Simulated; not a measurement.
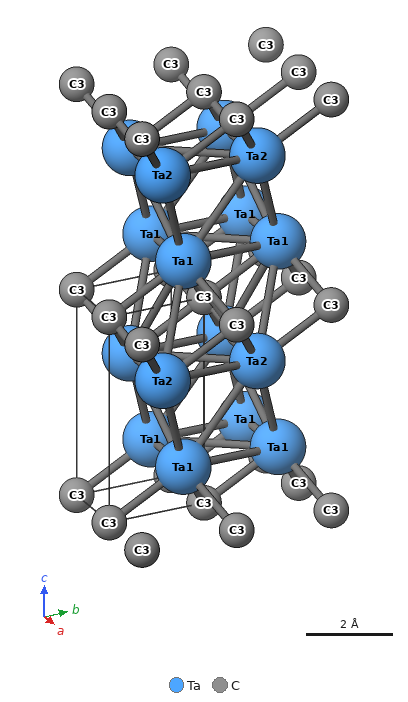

*The input geometry (ball-and-stick view of the cell of the calculation, repeated 2 × 2 × 2, seen slightly off an axis; atoms are numbered from 1 in the order of the input).*

## Band-structure calculation of Ta2C

The run: band-structure calculation of Ta2C (P-3m1, 3 atoms in the cell). Method and program: DFT PBEsol, scalar-relativistic, plane waves, PAW, no spin polarisation.

The structure derives from an entry of the Crystallography Open Database. Figures and captions count atoms from 1; the log counts them from 0 in places.

**Log**
```
scf.n_extra_bands = 7 over 15 filled bands (N_el = 30.0): the run solves 22 bands
Engine: dft, x86_64-unknown-linux-gnu
Pseudopotentials: kind: paw
Pseudopotential: Ta, paw, valence charge 13, recommended cutoff 420 eV (normal), Ta.paw
Pseudopotential: C, paw, valence charge 4, recommended cutoff 420 eV (normal), C.paw
Functional definition: PBEsol
  exchange = pbesol_x
  correlation = pbesol_c
Crystal: 3 atoms, lattice volume = 40.832 Å³
Basis set: ecut = 420 eV, 785 PW (Γ), exchange–correlation on 48×48×72 points (8 copies of the dense FFT grid, shifted against one another)
Bands: 22, of which v1, the nominal top of the filled ones, is band 15 counted from 1 (14 counted from 0)
Symmetry: 12 space group operations
Space group: P-3m1 (ITA 164), of the structure as read, at distance tolerance 3.4e-5 Å
k-points: 266 of 2592
Non-local potential: Ta, projectors of the file, l = 0: 3, l = 1: 2, l = 2: 2, l = 3: 1
Non-local potential: C, projectors of the file, l = 0: 2, l = 1: 2, l = 2: 1
PAW form: soft (Blöchl's): semilocal exchange-correlation on the pseudo side does not see the compensation charge
PAW frozen core: Ta, regenerated for the run's functional, and the local potential with it (the file was generated under x = pbe(κ = 0.804, μ = 0.2195149727645171), c = pbe(β = 0.06672455060314922))
PAW frozen core: C, regenerated for the run's functional, and the local potential with it (the file was generated under x = pbe(κ = 0.804, μ = 0.2195149727645171), c = pbe(β = 0.06672455060314922))
PAW one-centre angular grid: Ta, 590 points (default); XC on 64 Gauss nodes
PAW one-centre angular grid: C, 110 points (default); XC on 64 Gauss nodes
Initial density: superposition of atomic densities (neutral atoms: chi_scale 0, normalization atom), corrected by the library's trained network
Initial wavefunctions: pseudopotential atomic-orbital guess
Functional: x = pbesol(κ = 0.804, μ = 0.12345679012345678), c = pbesol(β = 0.046)
SCF iter   1: F=—  HF=-19861.678921 eV  |F-HF|=—  |Δ(HF+E_count)|=         —  Δρ=5.57e-3  dr2=9.04e-3  ethr=1.77e-3  ⟨swp⟩=5.4  Hψ=26979  notcnv=0  defer=11
preconditioner: auto → Kerker (q_TF=auto, 2.592 Å⁻¹)  [metal: Δε(μ)=0.021 eV  Ē_g=8.590 eV  σ=0.100 eV  W_gap=0.12  n_scr=10 (ndim 8)  ℏωp=21.7 eV  f_vac=0.000  D(μ)=0.75/eV (n_scr^D=2)]
SCF iter   2: F=—  HF=-19861.677031 eV  |F-HF|=—  |Δ(HF+E_count)|=   1.89e-3  Δρ=3.38e-3  dr2=3.52e-3  ethr=3.01e-5  ⟨swp⟩=1.0  Hψ=8044  notcnv=0  defer=11
SCF iter   3: F=—  HF=-19861.676149 eV  |F-HF|=—  |Δ(HF+E_count)|=   8.82e-4  Δρ=3.89e-4  dr2=6.64e-5  ethr=1.17e-5  ⟨swp⟩=2.0  Hψ=6192  notcnv=0  defer=11
SCF iter   4: F=—  HF=-19861.676127 eV  |F-HF|=—  |Δ(HF+E_count)|=   2.15e-5  Δρ=1.19e-4  dr2=5.04e-6  ethr=2.21e-7  ⟨swp⟩=2.5  Hψ=8120  notcnv=0  defer=11
SCF iter   5: F=—  HF=-19861.676126 eV  |F-HF|=—  |Δ(HF+E_count)|=   1.24e-6  Δρ=3.28e-5  dr2=5.26e-7  ethr=1.68e-8  ⟨swp⟩=2.0  Hψ=7119  notcnv=0  defer=11
SCF iter   6: F=-19861.676126 eV  HF=-19861.676126 eV  |F-HF|=2.06e-8  |Δ(HF+E_count)|=   1.23e-7  Δρ=9.87e-6  dr2=3.89e-8  ethr=3.33e-10  ⟨swp⟩=12.5  Hψ=37035  notcnv=0
SCF 1 converged in 6 iterations: F = -19861.676126 eV  dr2 = 3.89e-8
  greatest PAW one-centre occupation: 1.000 electrons in one spin orbital (limit 2), on the Ta atom at site 1 (counted from 0), in its partial waves of l = 0
NSCF: frozen V_eff on 129 k-points
NSCF: frozen V_eff on 830 k-points
SCF converged after 6 iterations
Free energy (F): -19861.676126 eV
Harris-Foulkes:  -19861.676126 eV  (|F-HF|=2.06e-8)
Internal energy: -19861.672421 eV  (E = F + TS)
E sigma→0 (E₀):  -19861.674274 eV
Entropy (-TS):   -0.003705 eV (-1.235 meV/atom)
Fermi energy:    18.587230 eV
--- Per-component energies (eV) ---
  E_band       = -187.471232
  E_kinetic    = 822.504224
  E_local      = -1176.563599  (includes V_loc(G=0)·N_el)
  E_nonlocal   = 60.520061
  E_hartree    = 406.328763
  E_xc         = -483.405792
  E_vxc        = -469.158778  (∫ρ·V_xc dr)
  E_paw        = -16640.419082  (= ΣΔE_a)
  E_vpaw       = -237.426941  (= ΣTr[D̂ρ^β])
  E_aug_tail   = 0.000267  (compensation charges beyond the density's cutoff)
  E_ewald      = -2851.085656
  E_core_change = 0.448393  (= ΣΔE_core)
  E_smearing   = -0.003705  (= −TS)
  E_closure    = 0.000000  (closes the sum)
  Σ components = -19861.676126   (vs F -19861.676126, Δ=0.00e0)
--- Forces (eV/Å), atoms counted from 1 ---
  atom   1  Ta    -0.00000000     0.00000000     0.00118693
  atom   2  Ta     0.00000000    -0.00000000    -0.00118693
  atom   3  C      0.00000000     0.00000000     0.00000000
  max |Σ_I F_I| component: 0.00e0 eV/Å
--- Stress (GPa, compression-positive) ---
        0.002973      -0.000000       0.000000
        0.000000       0.002973       0.000000
        0.000000       0.000000      -0.028839
  P = ⅓ Tr σ = -0.0076 GPa (-0.076 kbar)
--- Band table (eV; the first three rows and the last of 266) ---
  k-point 0: bands = ["-49.1425", "-49.0702", "-16.1643", "-15.4490", "-15.4490", "-15.3324", "-15.3324", "-15.2462", "5.5875", "11.7011", "14.9736", "14.9736", "15.5887", "18.5744", "19.0961", "19.0961", "19.7181", "19.7181", "20.9702", "20.9702", "21.4775", "26.0677"]
  k-point 1: bands = ["-49.1397", "-49.0730", "-16.1318", "-15.4447", "-15.4447", "-15.3368", "-15.3368", "-15.2834", "5.6550", "11.5876", "14.9323", "14.9323", "15.6828", "18.3917", "18.9431", "18.9431", "19.8778", "19.8778", "21.2262", "21.2262", "21.7247", "25.5535"]
  k-point 2: bands = ["-49.1320", "-49.0809", "-16.0384", "-15.4323", "-15.4323", "-15.3882", "-15.3493", "-15.3493", "5.8270", "11.3075", "14.8402", "14.8402", "15.9531", "17.9700", "18.6307", "18.6307", "20.3900", "20.3900", "21.7181", "21.7181", "22.2621", "24.7133"]
  k-point 265: bands = ["-49.0632", "-49.0632", "-15.9810", "-15.9810", "-15.8552", "-15.8185", "-15.4083", "-15.4083", "7.5812", "12.8141", "12.8141", "14.4315", "17.0130", "17.4505", "17.4505", "19.8821", "21.0095", "21.0095", "23.7575", "23.7575", "26.1410", "26.4161"]
--- Löwdin populations: 3 sites ---
  site symbol       q [e]
     0     Ta     12.5361
     1     Ta     12.5361
     2      C      4.7372
  spilling = 0.006351 (of n_electrons = 30.000000)
--- Bader charges: 3 sites ---
  site symbol  charge [e]  shift [e]
     0     Ta      0.9380     0.0016
     1     Ta      0.9380     0.0016
     2      C     -1.8760     0.0032
  estimated error of the sums over rays = 4.4e-4 e
```

**File bader_charges.tsv**
```
# site	symbol	x_ang	y_ang	z_ang	partial_charge_e	electrons	volume_ang3	relative_density_drop	shared_charge_e	partial_wave_shift_e
# quadrature_error_electrons = 4.4e-4
0	Ta	0.0000	1.7871	1.2444	0.93800	72.06200	15.12	-	0.93800	0.00160
1	Ta	1.5477	0.8935	3.6767	0.93797	72.06203	15.12	-	0.93797	0.00160
2	C	0.0000	0.0000	0.0000	-1.87597	7.87597	10.58	-	-1.87597	0.00319
```

**File populations.tsv**
```
# site	symbol	l	j	q
# orbitals = lowdin
# n_electrons = 30.000000
# spilling = 0.006351
0	Ta	0_5S	-	1.949466
0	Ta	0_6S	-	0.709234
0	Ta	1_5P	-	5.983778
0	Ta	2_5D	-	3.893632
1	Ta	0_5S	-	1.949466
1	Ta	0_6S	-	0.709234
1	Ta	1_5P	-	5.983778
1	Ta	2_5D	-	3.893632
2	C	0_2S	-	1.285275
2	C	1_2P	-	3.451962
```

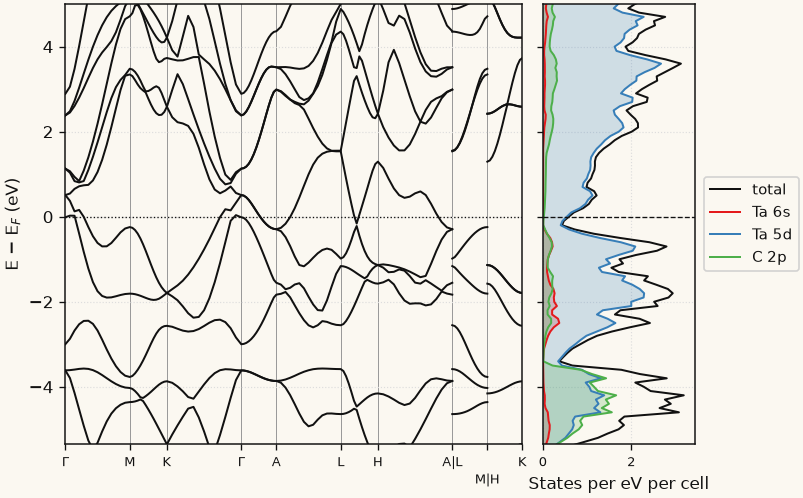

*Band structure along Γ–M–K–Γ–A–L–H–A|L–M|H–K and density of states (projected on Löwdin-orthogonalised atomic shells), with energies from the Fermi level.*

Bands cross the Fermi level: a metal at this level of theory.

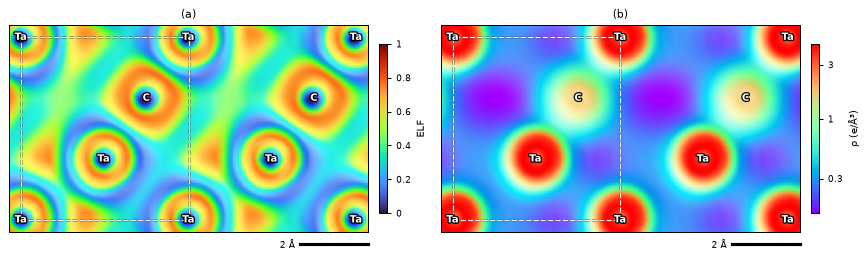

*(a) ELF; (b) valence pseudo-density on the (110) plane of the conventional cell.*

Atoms in the plane: Ta and C. Ta–C (2.18 Å): ρ at the midpoint is about 0.64 e/Å³; the ELF is about 0.25 at the midpoint (a polar contact without a shared pair, in a metal). Ta–Ta (3.02 Å): ρ at the midpoint is about 0.27 e/Å³; the ELF is about 0.40 at the midpoint; no shared electron pair. Ta–Ta (3.06 Å): the density is about 0.27 e/Å³ at the midpoint; the ELF is about 0.25 at the midpoint; no localised pair between them. Away from the nuclei the density in this plane falls to 0.15 e/Å³ at its lowest.  The strong features right at Ta lie inside the PAW spheres (semicore, d or f shells) and say nothing about bonding. In a PAW calculation such maps are meaningful between the atoms, not at the nuclei.

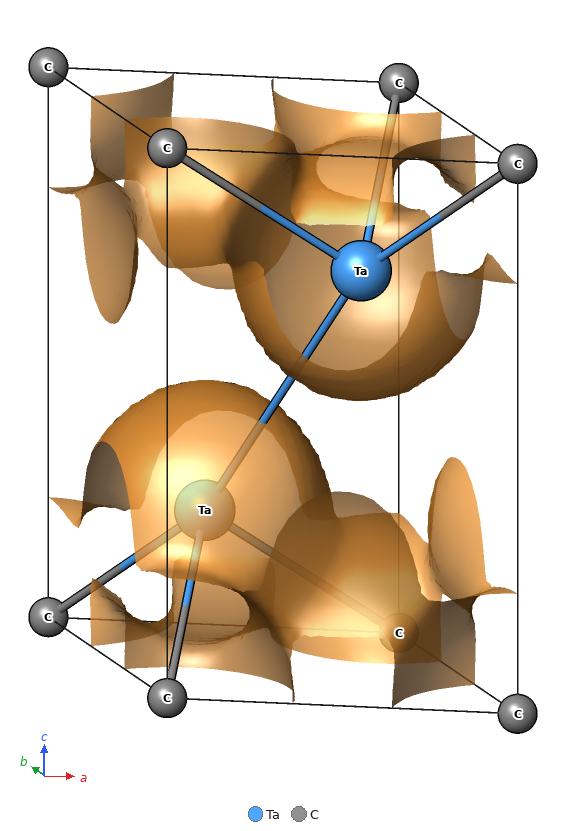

*Isosurface of the valence electron density at 0.4 e/Å³ (orange), seen slightly off an axis. Sticks mark near contacts. The outline is the cell set on symmetry axes.*

At this value the density is joined into sheets; it holds about 80 % of the electrons treated as valence (semicore included). It is pinched off along the Ta–Ta (3.02 Å) and Ta–Ta (3.06 Å) contacts. On the grid the lowest density along these lines, outside the cores, is 0.63 e/Å³ (Ta–C, 2.18 Å), 0.27 e/Å³ (Ta–Ta, 3.02 Å) and 0.27 e/Å³ (Ta–Ta, 3.06 Å).

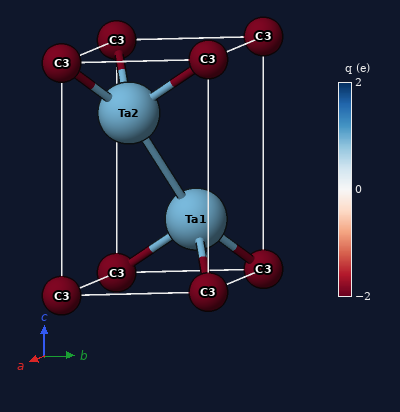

*Bader charges, as the colour of each atom (ball-and-stick view of the cell of the calculation, seen slightly off an axis; atoms are numbered from 1 in the order of the input).*

By element: Ta +0.94 and C −1.88 e.

This output came from the following input.

**Input file**
```yaml
crystal:
  lattice:
    - [3.0953006992, 0.0, 0.0]
    - [-1.5476503496, 2.6806090379, 0.0]
    - [0.0, 0.0, 4.9210802913]
  atoms:
    - { symbol: Ta, position: [0.3333333333, 0.6666666667, 0.2528761937] }
    - { symbol: Ta, position: [0.6666666667, 0.3333333333, 0.7471238063] }
    - { symbol: C, position: [0.0, 0.0, 0.0] }
basis:
  ecutwfc: 420
kpoints:
  mp_grid: { grid: [18, 18, 8] }
  band_path:
    path:
      - [[0.0, 0.0, 0.0], [0.5, 0.0, 0.0], [0.33333333, 0.33333333, 0.0], [0.0, 0.0, 0.0], [0.0, 0.0, 0.5], [0.5, 0.0, 0.5], [0.33333333, 0.33333333, 0.5], [0.0, 0.0, 0.5]]
      - [[0.5, 0.0, 0.5], [0.5, 0.0, 0.0]]
      - [[0.33333333, 0.33333333, 0.5], [0.33333333, 0.33333333, 0.0]]
    npoints: 14
hamiltonian:
  xc: pbesol
scf:
  occupations: { method: gaussian, width: 0.1 }
  n_extra_bands: 7
output:
  forces: true
  stress: true
  eigenvalues: true
  populations: true
  dos: { projected: true, de: 0.02, nscf_kmesh: { grid: [27, 27, 12] } }
  bader: true
  write_density: true
  write_potential: true
  elf: true
  volumetric_format: npy
```

Command:
```bash
dft run input.yaml --threads 1 --pin off --max-ram 2560MiB --backend cpu --events-out ev --progress --plain --runs-dir out
```

**Results in brief**

```tsv
quantity	value
outcome	converged
space group (tolerance 0.01 Å)	P-3m1 (164)
electrons treated	30
free energy	−19861.6761 eV
Fermi energy	18.587 eV
gap on the k-point mesh	none (metallic)
pressure	−0.01 GPa
largest force (length of the vector)	0.001 eV/Å
hardware	1 thread of Intel Xeon @ 2.50GHz (Skylake/Cascade Lake), 32 GiB of memory available, shared host
wall time	81 s
peak memory	0.7 GiB
```

Spin–orbit coupling is left out, which matters for Ta.
